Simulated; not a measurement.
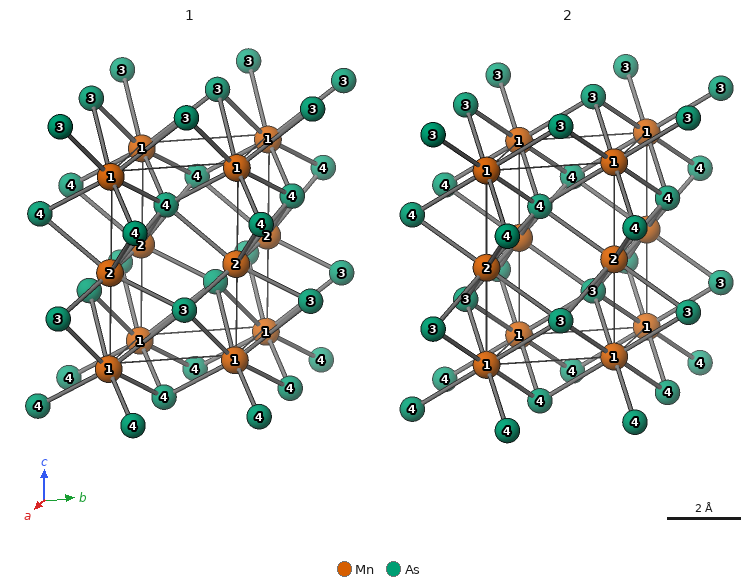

Two geometries of crystalline MnAs (built on the MnAs-type type): one is the relaxed structure, the other was perturbed away from it. A ball-and-stick model of the cell of the calculation, seen slightly off an axis.

Method: DFT PBE, scalar-relativistic, plane waves, PAW. Set-up: plane-wave cutoff 420 eV; k-point mesh 10 × 10 × 6; occupations gaussian; smearing width 0.05 eV; collinear spin.

Question: Which is the distorted one, and what does the distortion cost?

Answer: Structure 1 is the perturbed one. The cell is strained by +1.5 % roughly along [2 2 1], −1.6 % along [3 −3 −1], −1.9 % along [2 3 −2] (volume −2.0 %) and atoms are displaced by up to 0.25 Å (root mean square over those that move 0.17 Å) relative to the cell: As3 0.25 Å along [−1 0 3], Mn1 0.17 Å roughly along [1 0 −1]. No relaxation follows. The energy rises by 178 meV per atom. The pressure goes from 0.0 to 5.8 GPa. The principal stresses (compression positive) are 10.6 GPa along [2 0 −1], 8.7 GPa roughly along [1 3 0], −2.0 GPa along [3 1 3]. The largest force is 2.6 eV/Å, on As3, along [1 0 −1]. The forces mostly point back along the displacements (cosine −0.94). The absolute magnetisation per cell goes from 6.29 to 5.59 μB (net moment 5.60 and 4.96 μB). Some distances before and after: As–Mn 2.515 → 2.224 to 2.810 Å. The space group (tolerance 0.01 Å) goes from P6_3/mmc (No. 194) to P1 (No. 1).

Wall-clock times with 4 atoms in the input: PBE cell relaxation, 35 s; PBE single point, 1.9 min. They ran on 4 threads of Arm Neoverse V2. Launch command: `dft run input.yaml --threads 4 --pin off --max-ram 7168MiB --backend cpu --events-out ev --progress --plain --runs-dir out`. Each time covers all that its run computed. The hosts were shared, and the program was a development build.
